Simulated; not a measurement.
# Energy of MoS2 along an even scaling of the cell

System: MoS2 (P6₃/mmc, 6 atoms in the cell).
Method: Kohn-Sham DFT of a periodic cell, PBE with D3(BJ), built-in PAW, no spin polarisation.

The 5 runs differ only in the geometry, by an even scaling of the cell at fixed fractional positions. The structure derives from an entry of the Crystallography Open Database.

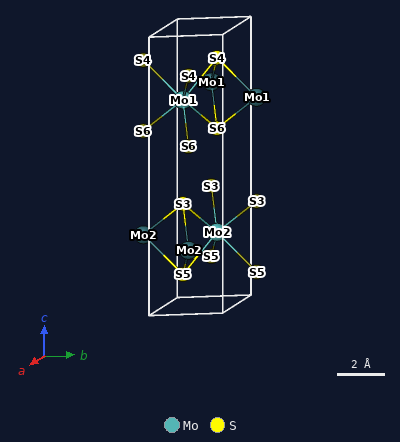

Figure 1. The structure of run 3 (ball-and-stick view of the cell of the calculation, seen slightly off an axis; neighbours outside the cell are drawn fainter; atoms are numbered from 1 in the order of the input).

### Input of run 3
```yaml
crystal:
  lattice:
    - [3.169, 0.0, 0.0]
    - [-1.5845, 2.7444345046, 0.0]
    - [0.0, 0.0, 12.324]
  atoms:
    - { symbol: Mo, position: [0.6666666667, 0.3333333333, 0.75] }
    - { symbol: Mo, position: [0.3333333333, 0.6666666667, 0.25] }
    - { symbol: S, position: [0.6666666667, 0.3333333333, 0.377] }
    - { symbol: S, position: [0.3333333333, 0.6666666667, 0.877] }
    - { symbol: S, position: [0.6666666667, 0.3333333333, 0.123] }
    - { symbol: S, position: [0.3333333333, 0.6666666667, 0.623] }
hamiltonian:
  xc: pbe
  pseudopotentials: { kind: paw }
  dispersion: d3bj
kpoints:
  mp_grid: { grid: [10, 10, 3] }
scf:
  occupations: { method: fermi_dirac, width: 0.05 }
output:
  forces: true
  stress: true
  eigenvalues: true
```

Command:
```bash
dft run input.yaml --threads 2 --pin off --max-ram 5120MiB --backend cpu --events-out ev --progress --plain --runs-dir out
```

Run 4 differs from it as follows:
```diff
-    - [3.169, 0.0, 0.0]
-    - [-1.5845, 2.7444345046, 0.0]
-    - [0.0, 0.0, 12.324]
+    - [3.1899873666, 0.0, 0.0]
+    - [-1.5949936833, 2.7626100972, 0.0]
+    - [0.0, 0.0, 12.4056182726]
```

### Results, with one run withheld

```tsv
run	volume per atom (Å³)	free energy per atom, from the lowest run given (meV)	pressure (GPa)	gap on the mesh (eV)
1	16.792	19.57	8.32	0.86
2	17.149	5.32	4.53	0.89
3	17.864	0.00	−1.91	0.93
4	18.221	?	?	?
5	18.936	38.74	−9.27	0.97
```

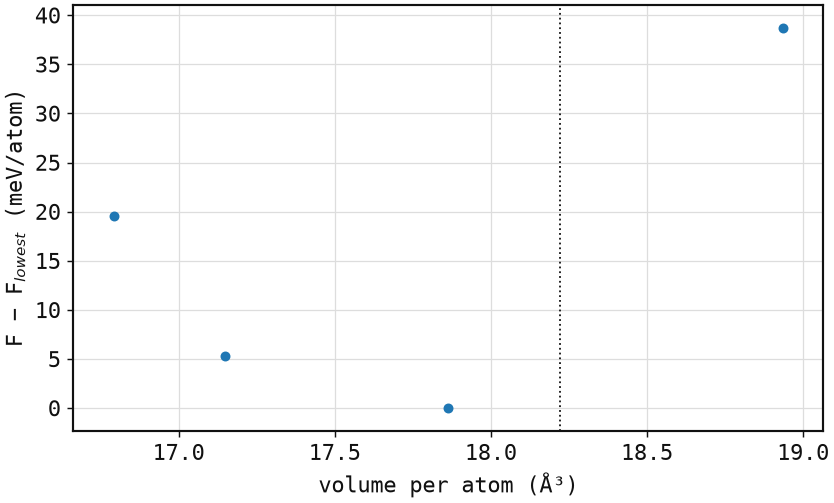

Figure 2. Free energy per atom of the runs given; the dotted line marks run 4.

Fit the runs given and predict run 4.

A quadratic polynomial in V^(−2/3) (the Birch–Murnaghan form), fitted to the 4 runs given, misses them by at most 0.07 meV per atom. With x = V^(−2/3) − 0.14749 Å⁻², it reads F = −1.3635 − 149.49 x + 8.63e+05 x² (meV per atom). At run 4 it gives 7.25 meV per atom, and the run itself gives 7.35. The slope of the fit gives a pressure −dF/dV of −4.62 GPa there, and the run prints −4.64 GPa. The fit has its minimum at 17.639 Å³ per atom, where V d²F/dV² gives 152 GPa. Cell shape and fractional positions are held, so this is the stiffness under even scaling; the relaxed bulk modulus wasn't computed and can be far lower in a crystal of layers, chains or molecules like this one. The gap on the mesh goes, without turning, from 0.86 eV in run 1 to 0.97 eV in run 5; run 4 has 0.94 eV. These are gaps of this functional on this mesh, which can miss the band edges; they aren't the measured gap.

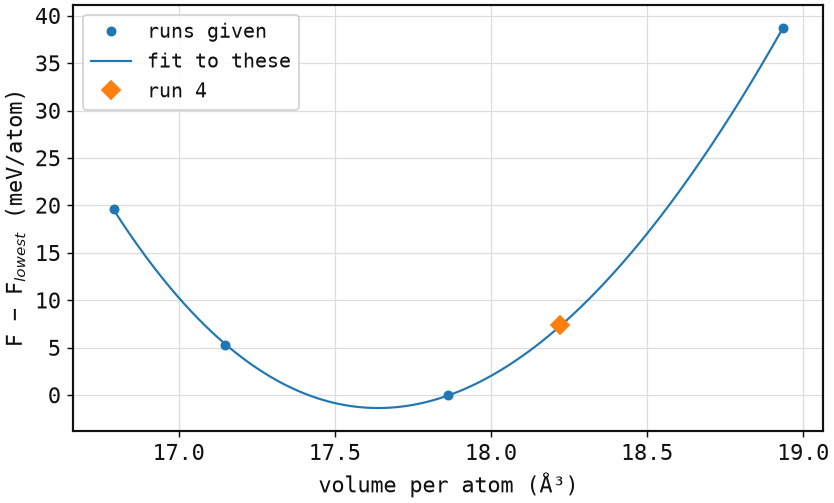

Figure 3. The fit and the withheld run.

### Output, shortened to warnings, some set-up lines, iterations and results (run 4)
```
Basis set: ecut = 420 eV, 2129 PW (Γ), exchange–correlation on 48×48×180 points (8 copies of the dense FFT grid, shifted against one another)
Symmetry: 24 space group operations
k-points: 28 of 300
Initial density: superposition of atomic densities (neutral atoms: chi_scale 0, normalization atom), corrected by the library's trained network
[...]
SCF iter   1: F=—  HF=-13528.024774 eV  |F-HF|=—  |Δ(HF+E_count)|=         —  Δρ=5.34e-3  dr2=7.33e-3  ethr=1.77e-3  ⟨swp⟩=6.5  Hψ=3861  notcnv=0
SCF iter   2: F=—  HF=-13528.033492 eV  |F-HF|=—  |Δ(HF+E_count)|=   8.72e-3  Δρ=3.05e-3  dr2=2.32e-3  ethr=1.41e-5  ⟨swp⟩=2.0  Hψ=1622  notcnv=0
SCF iter   3: F=—  HF=-13528.038263 eV  |F-HF|=—  |Δ(HF+E_count)|=   4.77e-3  Δρ=5.92e-4  dr2=8.97e-4  ethr=4.46e-6  ⟨swp⟩=2.0  Hψ=1351  notcnv=0
SCF iter   4: F=—  HF=-13528.038173 eV  |F-HF|=—  |Δ(HF+E_count)|=   9.02e-5  Δρ=1.15e-4  dr2=1.04e-5  ethr=1.72e-6  ⟨swp⟩=2.2  Hψ=1147  notcnv=0
SCF iter   5: F=—  HF=-13528.038316 eV  |F-HF|=—  |Δ(HF+E_count)|=   1.43e-4  Δρ=3.98e-5  dr2=1.28e-6  ethr=2.01e-8  ⟨swp⟩=2.0  Hψ=1255  notcnv=0
SCF iter   6: F=—  HF=-13528.038317 eV  |F-HF|=—  |Δ(HF+E_count)|=   1.43e-6  Δρ=8.29e-6  dr2=1.03e-7  ethr=2.46e-9  ⟨swp⟩=2.0  Hψ=1324  notcnv=0
SCF iter   7: F=-13528.038317 eV  HF=-13528.038317 eV  |F-HF|=2.27e-10  |Δ(HF+E_count)|=   4.45e-8  Δρ=1.91e-6  dr2=5.45e-9  ethr=1.92e-10  ⟨swp⟩=4.2  Hψ=3039  notcnv=0
SCF 1 converged in 7 iterations: F = -13528.038317 eV  dr2 = 5.45e-9
SCF converged after 7 iterations
Free energy (F): -13528.038317 eV
Harris-Foulkes:  -13528.038317 eV  (|F-HF|=2.27e-10)
Internal energy: -13528.038315 eV  (E = F + TS)
E sigma→0 (E₀):  -13528.038316 eV
Entropy (-TS):   -0.000002 eV (-0.000 meV/atom)
Fermi energy:    10.975601 eV
--- Per-component energies (eV) ---
  E_band       = -326.805150
  E_kinetic    = 1308.666958
  E_local      = -3949.093013  (includes V_loc(G=0)·N_el)
  E_nonlocal   = 398.161251
  E_hartree    = 1515.198780
  E_xc         = -755.889485
  E_vxc        = -808.524640  (∫ρ·V_xc dr)
  E_paw        = -8802.832365  (= ΣΔE_a)
  E_vpaw       = -306.410168  (= ΣTr[D̂ρ^β])
  E_aug_tail   = 0.000090  (compensation charges beyond the density's cutoff)
  E_ewald      = -3239.760454
  E_disp       = -2.490078  (pairwise vdW)
  E_smearing   = -0.000002  (= −TS)
  E_closure    = -0.000000  (closes the sum)
  Σ components = -13528.038317   (vs F -13528.038317, Δ=0.00e0)
--- Forces (eV/Å), atoms counted from 1 ---
  atom   1  Mo     0.00000000     0.00000000     0.00000000
  atom   2  Mo    -0.00000000    -0.00000000     0.00000000
  atom   3  S      0.00000000    -0.00000000    -0.36725980
  atom   4  S      0.00000000     0.00000000    -0.36725980
  atom   5  S      0.00000000    -0.00000000     0.36725980
  atom   6  S     -0.00000000     0.00000000     0.36725980
  max |Σ_I F_I| component: 4.63e-18 eV/Å
--- Stress (GPa, compression-positive) ---
       -4.674287       0.000000       0.000000
       -0.000000      -4.674287       0.000000
        0.000000       0.000000      -4.562398
  P = ⅓ Tr σ = -4.6370 GPa (-46.370 kbar)
```

Time and hardware: 5 timed runs behind this (PBE+D3(BJ) single point; inputs of 6 atoms) took 2.5 to 2.7 s of wall time each (median 2.6 s), on 2 threads of Arm Neoverse V1. The hosts were shared with other jobs. The program was a development build.
